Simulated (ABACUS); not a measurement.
# TePb (Pm-3m) in ABACUS: reference runs

How does TePb come out in PBE? The cell is run as given and disturbed.

Everything below comes from runs of ABACUS 3.10.1. Logs are shortened: lines on timing, memory, paths and dates and some standing lists are left out, and cuts for length are marked.

### Step 1. The crystal as given

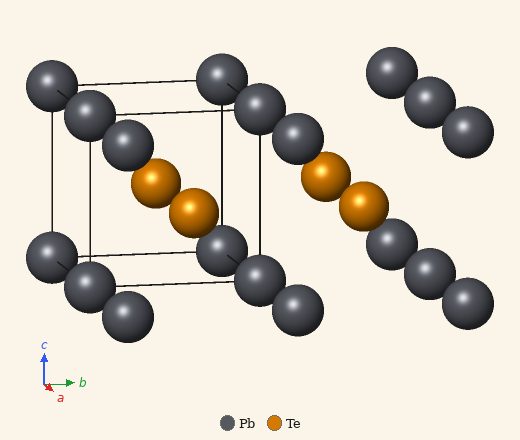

The structure, seen slightly off an axis (lead dark grey, tellurium orange).

Measurements of this composition are mostly on another form, of space group No. 225.

### Step 2. Single point, PBE

Contents of INPUT:

```
INPUT_PARAMETERS
suffix              TePb
calculation         scf
basis_type          pw
pseudo_dir          ./
symmetry            1
dft_functional      pbe
ecutwfc             83
pseudo_rcut         10
nspin               1
nbands              19
ks_solver           dav
smearing_method     fd
smearing_sigma      0.00367493
scf_thr             1e-08
scf_nmax            100
mixing_type         broyden
mixing_beta         0.7
cal_force           1
cal_stress          1
kpar                4
```

Contents of STRU:

```
ATOMIC_SPECIES
Pb 207.2000 Pb.upf
Te 127.6000 Te.upf

LATTICE_CONSTANT
1.8897261246

LATTICE_VECTORS
4.0022870000 0.0000000000 0.0000000000
0.0000000000 4.0022870000 0.0000000000
0.0000000000 0.0000000000 4.0022870000

ATOMIC_POSITIONS
Direct

Pb
0.0
1
0.0000000000 0.0000000000 0.0000000000 1 1 1

Te
0.0
1
0.5000000000 0.5000000000 0.5000000000 1 1 1
```

Contents of KPT:

```
K_POINTS
0
Gamma
7 7 7 0 0 0
```

Potentials or basis: PseudoDojo NC SR 0.4.1 PBE standard, plane waves.

The run is started by

```console
$ OMP_NUM_THREADS=1 mpirun -np 4 abacus > log
```

running log:

```text
ABACUS v3.10.1

               Atomic-orbital Based Ab-initio Computation at UStc

 ------------------------------------------------------------------------------------

 READING GENERAL INFORMATION
                           global_out_dir = OUT.TePb/
                           global_in_card = INPUT
                               pseudo_dir = ./
                              orbital_dir =
                                    DSIZE = 4
                                    GSIZE = 1

 READING UNITCELL INFORMATION
                                    ntype = 2
                  lattice constant (Bohr) = 1.88973
              lattice constant (Angstrom) = 1

 READING ATOM TYPE 1
                               atom label = Pb
                      L=0, number of zeta = 1
                      L=1, number of zeta = 1
                      L=2, number of zeta = 1
             number of atom for this type = 1

 READING ATOM TYPE 2
                               atom label = Te
                      L=0, number of zeta = 1
                      L=1, number of zeta = 1
                      L=2, number of zeta = 1
             number of atom for this type = 1

                        TOTAL ATOM NUMBER = 2
DIRECT COORDINATES
    atom                   x                   y                   z     mag                  vx                  vy                  vz
taud_Pb1            0.0000000000        0.0000000000        0.0000000000  0.0000        0.0000000000        0.0000000000        0.0000000000
taud_Te1            0.5000000000        0.5000000000        0.5000000000  0.0000        0.0000000000        0.0000000000        0.0000000000

                          Volume (Bohr^3) = 432.635
                             Volume (A^3) = 64.1098

 Lattice vectors: (Cartesian coordinate: in unit of a_0)
             +4.00229                  +0                  +0
                   +0            +4.00229                  +0
                   +0                  +0            +4.00229
 Reciprocal vectors: (Cartesian coordinate: in unit of 2 pi/a_0)
            +0.249857                  -0                  +0
                   -0           +0.249857                  -0
                   +0                  -0           +0.249857
 The esolver type has been set to : ksdft_pw

                PAO radial cut off (Bohr) = 10

 Read in pseudopotential file is Pb.upf
                     pseudopotential type = NC
          exchange-correlation functional = PBE
                 nonlocal core correction = 1
                        valence electrons = 14
                                     lmax = 2
                           number of zeta = 3
                     number of projectors = 6
                           L of projector = 0
                           L of projector = 0
                           L of projector = 1
                           L of projector = 1
                           L of projector = 2
                           L of projector = 2
                PAO radial cut off (Bohr) = 10

 Read in pseudopotential file is Te.upf
                     pseudopotential type = NC
          exchange-correlation functional = PBE
                 nonlocal core correction = 1
                        valence electrons = 16
                                     lmax = 2
                           number of zeta = 3
                     number of projectors = 6
                           L of projector = 0
                           L of projector = 0
                           L of projector = 1
                           L of projector = 1
                           L of projector = 2
                           L of projector = 2
     initial pseudo atomic orbital number = 18

 SETUP THE ELECTRONS NUMBER
            electron number of element Pb = 14
      total electron number of element Pb = 14
            electron number of element Te = 16
      total electron number of element Te = 16
            AUTOSET number of electrons:  = 30
                           occupied bands = 15
                                   NBANDS = 19
                                   NLOCAL = 18

%%%%%%%%%%%%%%%%%%%%%%%%%%%%%%%%%%%%%%%%%%%%%%%%%%%%%%%%%%%%%%%%%%%%%%%%%%%%%%%%%%%%%%%%%%%%%%%%%%%%%%%%%%
 Warning: the number of valence electrons in pseudopotential > 4 for Pb: [Xe] 4f14 5d10 6s2 6p2
 Warning: the number of valence electrons in pseudopotential > 6 for Te: [Kr] 4d10 5s2 5p4
 Pseudopotentials with additional electrons can yield (more) accurate outcomes, but may be less efficient.
 If you're confident that your chosen pseudopotential is appropriate, you can safely ignore this warning.
%%%%%%%%%%%%%%%%%%%%%%%%%%%%%%%%%%%%%%%%%%%%%%%%%%%%%%%%%%%%%%%%%%%%%%%%%%%%%%%%%%%%%%%%%%%%%%%%%%%%%%%%%%

 SETUP THE PLANE WAVE BASIS
 energy cutoff for charge/potential (unit:Ry) = 332
            fft grid for charge/potential = [ 45, 45, 45 ]
                        fft grid division = [ 1, 1, 1 ]
        big fft grid for charge/potential = [ 45, 45, 45 ]
                                     nbxx = 91125
                                     nrxx = 91125

 SETUP PLANE WAVES FOR CHARGE/POTENTIAL
                    number of plane waves = 44059
                         number of sticks = 1505

 PARALLEL PW FOR CHARGE/POTENTIAL
     PROC   COLUMNS(POT)             PW
        1           1505          44059
 --------------- sum -------------------
        1           1505          44059
                            number of |g| = 403
                                  max |g| = 30.0282
                                  min |g| = 0

----------- Double Check Mixing Parameters Begin ------------
mixing_type: broyden
mixing_beta: 0.7
mixing_gg0: 1
mixing_gg0_min: 0.1
mixing_ndim: 8
----------- Double Check Mixing Parameters End ------------

 LATTICE VECTORS: (CARTESIAN COORDINATE: IN UNIT OF A0)
             +4.00229                  +0                  +0
                   +0            +4.00229                  +0
                   +0                  +0            +4.00229
                       right hand lattice = 1
                                   NORM_A = 4.00229
                                   NORM_B = 4.00229
                                   NORM_C = 4.00229
                           ALPHA (DEGREE) = 90
                           BETA  (DEGREE) = 90
                           GAMMA (DEGREE) = 90

 The lattice vectors have been changed (STRU_SIMPLE.cif)

(for optimal symmetric configuration:)
                             BRAVAIS TYPE = 1
                     BRAVAIS LATTICE NAME = 01. Cubic P (simple)
                                    ibrav = 1
                                    IBRAV = 1
                                  BRAVAIS = SIMPLE CUBIC
                       LATTICE CONSTANT A = 4.00229
Original cell was already a primitive cell.
                        ROTATION MATRICES = 48
              PURE POINT GROUP OPERATIONS = 48
                   SPACE GROUP OPERATIONS = 48
                              POINT GROUP = O_h
               POINT GROUP IN SPACE GROUP = O_h

 SETUP K-POINTS
                                    nspin = 1
                   Input type of k points = Monkhorst-Pack(Gamma)
                                   nkstot = 343
                       right hand lattice = 1
(for reciprocal lattice: )
                             BRAVAIS TYPE = 1
                     BRAVAIS LATTICE NAME = 01. Cubic P (simple)
                                    ibrav = 1
                       right hand lattice = 1
(for k-lattice: )
                             BRAVAIS TYPE = 1
                     BRAVAIS LATTICE NAME = 01. Cubic P (simple)
                                    ibrav = 1
                       right hand lattice = 1
                        ROTATION MATRICES = 48
                               nkstot_ibz = 20
K-POINTS REDUCTION ACCORDING TO SYMMETRY
     IBZ    DIRECT_X    DIRECT_Y    DIRECT_Z  WEIGHT  ibz2bz
       1  0.00000000  0.00000000  0.00000000  0.0029       0
       2  0.14285714  0.00000000  0.00000000  0.0175       1
       3  0.28571429  0.00000000  0.00000000  0.0175       2
       4  0.42857143  0.00000000  0.00000000  0.0175       3
       5  0.14285714  0.14285714  0.00000000  0.0350       8
       6  0.28571429  0.14285714  0.00000000  0.0700       9
[... 12 lines left out ...]
      19  0.42857143  0.28571429  0.42857143  0.0700     122
      20  0.42857143  0.42857143  0.42857143  0.0233     171

                               nkstot now = 20
[... K-POINTS DIRECT COORDINATES: 20 rows ...]

           k-point number in this process = 5
       minimum distributed K point number = 5
[... stars of the k points ...]

[... K-POINTS CARTESIAN COORDINATES: 5 rows ...]

[... K-POINTS DIRECT COORDINATES: 5 rows ...]

 SETUP PLANE WAVES FOR WAVE FUNCTIONS
     energy cutoff for wavefunc (unit:Ry) = 83
              fft grid for wave functions = [ 45, 45, 45 ]
                    number of plane waves = 6187
                         number of sticks = 405

 PARALLEL PW FOR WAVE FUNCTIONS
     PROC   COLUMNS(POT)             PW
        1            405           6187
 --------------- sum -------------------
        1            405           6187

 SETUP NONLOCAL PSEUDOPOTENTIALS IN PLANE WAVE BASIS
 Pb non-local projectors:
 projector 1 L=0
 projector 2 L=0
 projector 3 L=1
 projector 4 L=1
 projector 5 L=2
 projector 6 L=2
 Te non-local projectors:
 projector 1 L=0
 projector 2 L=0
 projector 3 L=1
 projector 4 L=1
 projector 5 L=2
 projector 6 L=2
      TOTAL NUMBER OF NONLOCAL PROJECTORS = 36

 Init Non-Local PseudoPotential table :
 Init Non-Local-Pseudopotential done.

                                     npwx = 5530

 Make real space PAO into reciprocal space.
       max mesh points in Pseudopotential = 1001
     dq(describe PAO in reciprocal space) = 0.01
                                    max q = 1098

 number of pseudo atomic orbitals for Pb is 3
WARNING: norm of atomic wavefunction # 3 of atomic type Pb is 0.999464, renormalized

 number of pseudo atomic orbitals for Te is 3
WARNING: norm of atomic wavefunction # 3 of atomic type Te is 0.999974, renormalized

 -------------------------------------------
 SELF-CONSISTENT
 -------------------------------------------
                                 init_chg = atomic

 PW ALGORITHM --------------- ION=   1  ELEC=   1--------------------------------

 Notice: Threshold on eigenvalues was too large.
 hsover_error=0.3 > DRHO=0.0549383
 Origin diag ethr = 0.01
 New diag ethr = 0.000183128

 Density error is 0.0537112997832
                          Error Threshold = 0.000183127745299
----------------------------------------------------------
     Energy           Rydberg                 eV
----------------------------------------------------------
 E_KohnSham     -350.4935132938      -4768.7088928351
 E_Harris       -350.0832786838      -4763.1273646222
 E_Fermi        0.7114823022         9.6802133365
----------------------------------------------------------
[... 75 lines left out ...]
 Density error is 1.37819388555e-09
                          Error Threshold = 8.04405738136e-11
----------------------------------------------------------
     Energy           Rydberg                 eV
----------------------------------------------------------
 E_KohnSham     -350.5089399879      -4768.9187837749
 E_KS(sigma->0) -350.5084425368      -4768.9120156054
 E_Harris       -350.5090934310      -4768.9208714761
 E_band         -20.9159087257       -284.5755375181
 E_one_elec     -120.3266887588      -1637.1285885924
 E_Hartree      76.0959857279        1035.3390008264
 E_xc           -89.2103833183       -1213.7695338929
 E_Ewald        -217.0668587365      -2953.3461257770
 E_entropy(-TS) -0.0009949022        -0.0135363389
 E_descf        0.0000000000         0.0000000000
 E_exx          0.0000000000         0.0000000000
 E_Fermi        0.7333501757         9.9777410186
----------------------------------------------------------

 charge density convergence is achieved
 final etot is -4768.9187838 eV
 EFERMI = 9.9777410186 eV

 STATE ENERGY(eV) AND OCCUPATIONS    NSPIN == 1
 1/5 kpoint (Cartesian) = 0.0000 0.0000 0.0000 (5497 pws)
       1       -26.3560     0.00583090
       2       -26.3560     0.00583090
       3       -26.3534     0.00583090
       4       -26.3534     0.00583090
       5       -26.3534     0.00583090
       6       -7.16775     0.00583090
[... 11 lines left out ...]
      18        15.2106    2.06044e-48
      19        15.2106    2.06044e-48
[... 68 lines left out ...]
       4       -26.3535      0.0699708
       5       -26.3535      0.0699708
       6       -7.16036      0.0699708
[... 11 lines left out ...]
      18        14.5657    9.87023e-42
      19        14.8574    2.89047e-44

------------------------------------------------------------------------------------------
 TOTAL-FORCE (eV/Angstrom)
------------------------------------------------------------------------------------------
                       Pb1         0.0000000000         0.0000000000         0.0000000000
                       Te1         0.0000000000         0.0000000000         0.0000000000
------------------------------------------------------------------------------------------

----------------------------------------------------------------
 TOTAL-STRESS (KBAR)
----------------------------------------------------------------
         0.0494339527         0.0000000000        -0.0000000000
         0.0000000000         0.0494339527        -0.0000000000
        -0.0000000000        -0.0000000000         0.0494339527
----------------------------------------------------------------
 TOTAL-PRESSURE: 0.049434 KBAR

 --------------------------------------------
 !FINAL_ETOT_IS -4768.9187837748713719 eV
 --------------------------------------------
```

It took 6.6 s on 4 MPI ranks of Intel Xeon Platinum 8488C (Sapphire Rapids), shared host; peak memory 0.44 GiB.

What came out:

| Quantity | Value |
| --- | --- |
| Free energy | -4768.9188 eV |
| Pressure | 0.0 GPa |
| Band gap on the k mesh | none (metal or under the smearing width) |

Levels at points of the mesh, in eV from the Fermi level:
| k point | band 11 | band 12 | band 13 | band 14 | band 15 | band 16 | band 17 | band 18 |
| --- | --- | --- | --- | --- | --- | --- | --- | --- |
| (0.00, 0.00, 0.00) | -12.16 | -6.79 | -1.56 | -1.56 | -1.56 | 4.03 | 4.03 | 5.23 |

Spin-orbit coupling is left out, which matters for the levels of Pb, Te.

### Step 3. Single point, PBE (atoms moved at random, drawn with an rms of 0.05 Å)

INPUT is that of step 2.

STRU, as its differences from that of step 2:

```diff
@@ -18,3 +18,3 @@
 1
-0.0000000000 0.0000000000 0.0000000000 1 1 1
+-0.0096090000 0.0075940000 -0.0102770000 1 1 1
 
@@ -23,2 +23,2 @@
 1
-0.5000000000 0.5000000000 0.5000000000 1 1 1
+0.4833350000 0.4970930000 0.4993410000 1 1 1
```

KPT is that of step 2.

Potentials or basis: PseudoDojo NC SR 0.4.1 PBE standard, plane waves.

The run is started by

```console
$ OMP_NUM_THREADS=1 mpirun -np 4 abacus > log
```

Wall time 47 s (4 MPI ranks of Intel Xeon Platinum 8488C (Sapphire Rapids), shared host); peak memory 0.72 GiB.

It converged, with:

```yaml
Free_energy: -4768.9199 eV
Pressure: 0.1 GPa
Largest_force: 0.036 eV/Å
Band_gap_on_the_k_mesh: none (metal or under the smearing width)
```

Forces on the atoms (eV/Å):
```
Pb   0.016  0.023 -0.022
Te  -0.016 -0.023  0.022
```

Levels at points of the mesh, in eV from the Fermi level:
```tsv
k point	band 12	band 13	band 14	band 15	band 16	band 17	band 18
(0.00, 0.00, 0.00)	-6.78	-1.56	-1.56	-1.56	4.00	4.01	5.24
```
